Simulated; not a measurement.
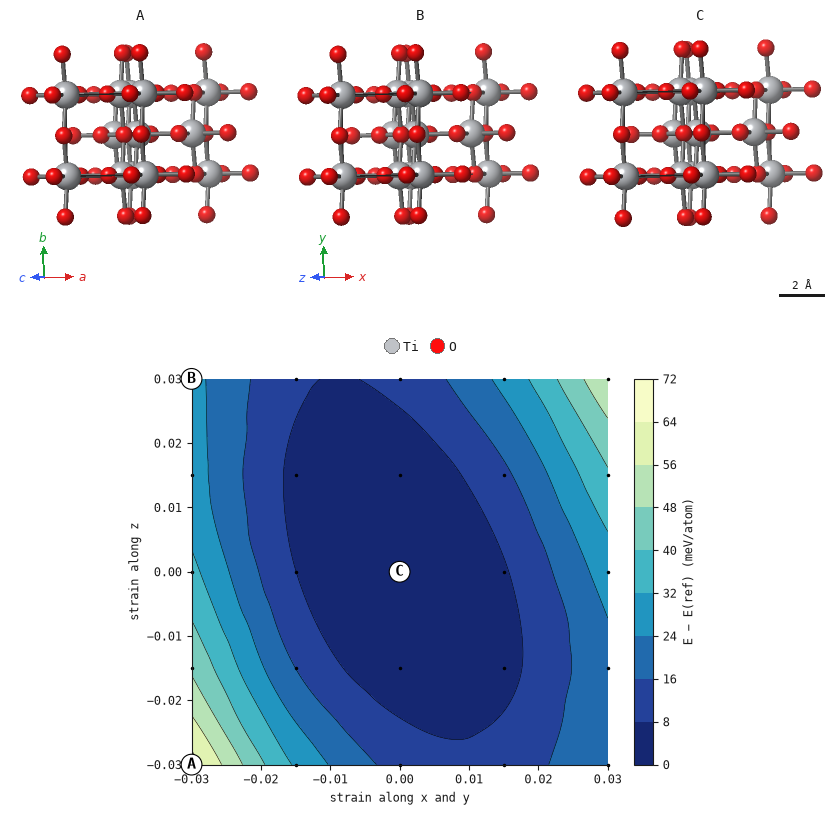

Energy scan for a crystal of TiO₂ (I4_1/amd), in which the cell is strained equally along x and y and separately along z, with the atoms kept at their fractional coordinates. x, y and z are the Cartesian axes of the input. The map is interpolated between the computed points (dots). The lettered frames are marked on it. Style: ball-and-stick. Shown: the conventional cell (2 times the calculation's cell), along the c axis, with a slight tilt. Lengths and directions refer to the drawn axes.

All numbers below come from DFT PBE, scalar-relativistic, plane waves, PAW. Set-up: plane-wave cutoff 420 eV; k-point mesh 10 × 10 × 10; occupations gaussian; smearing width 0.05 eV; no spin polarisation. Energies (free energies at the smearing named) are counted from the relaxed crystal.

Q: Where is the lowest point of the map, and what else does it tell?

A: In pairs of (strain along x and y; strain along z): the lowest computed point lies at (0.000, 0.000) (0.0 meV/atom), the highest at (−0.030, −0.030) (67.1 meV/atom). The valley is tilted: raising the in-plane strain is made harder by raising the strain along z. Over the ranges scanned the energy rises more along the first axis, the in-plane strain. The pressure runs from −15.1 GPa at (0.030, 0.030) to 22.9 GPa at (−0.030, −0.030). The frames lie at A (−0.030, −0.030): 67.1 meV/atom, B (−0.030, 0.030): 26.4 meV/atom, C (0.000, 0.000): 0.0 meV/atom.

Cost: 25 of the runs behind this (PBE single point; inputs of 6 atoms) took 5 to 13 s of wall time each (median 6.1 s), on 2 threads of AMD EPYC 7R43 (Zen 3). Launch command: `dft run input.yaml --threads 2 --pin off --max-ram 5120MiB --backend cpu --events-out ev --progress --plain --runs-dir out`. The hosts were shared, so the times are rough. The program was a development build.
